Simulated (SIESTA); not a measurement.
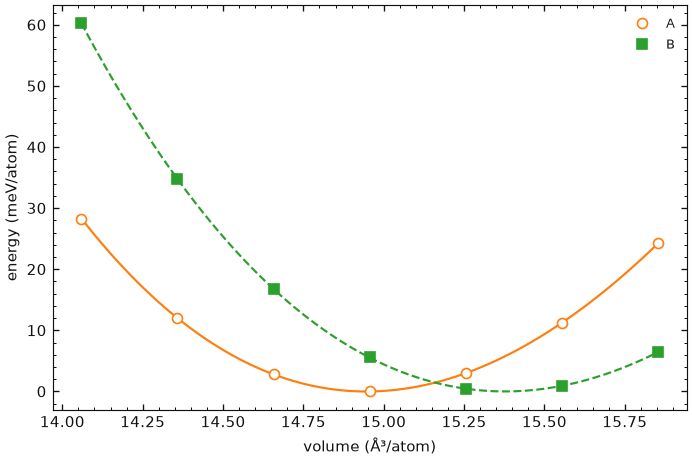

The figure compares two calculations of the energy against volume, each curve from its own zero. The first is for SiO₂, space group I-42d (No. 122).

The cell holds 6 atoms.

Computed with SIESTA 5.4.2: DFT in numerical atomic orbitals with pseudopotentials, no spin polarisation; energies at scaled volumes of the given cell, shape and fractions fixed, counted from the fit's minimum, third-order Birch-Murnaghan fit. Level: LDA.

- k mesh: 6×6×6
- occupations: Fermi–Dirac
- smearing width: 0.05 eV
- potentials: PseudoDojo 0.4 standard, converted to PSML, two zetas on semicore shells
- program settings: basis DZP, mesh cutoff 800 Ry

In the second, the level changes from LDA to PBEsol.

> Which of A and B is the second calculation, and what did the change do?

B. The equilibrium volume rises from 14.95 to 15.38 Å³/atom (+2.9 %) and the bulk modulus falls from 156 to 147 GPa (−5.8 %).

For both, limits of the calculation: mulliken charges of long orbitals; the atomic fractions, and in a volume scan the shape, are frozen while scaling, which makes layered, chain and framework solids too stiff.

V0 and the bulk modulus come from third-order Birch–Murnaghan fits.

Wall-clock times with 6 atoms in the input: LDA single point (7 runs), 56 to 66 s each; PBEsol single point (7 runs), 58 to 70 s each; LDA equation of state, 7.3 min; PBEsol equation of state, 7.6 min. They ran on one thread of Arm Neoverse V1. This isn't a like-for-like benchmark. The hosts were shared with other jobs, which can slow a run.
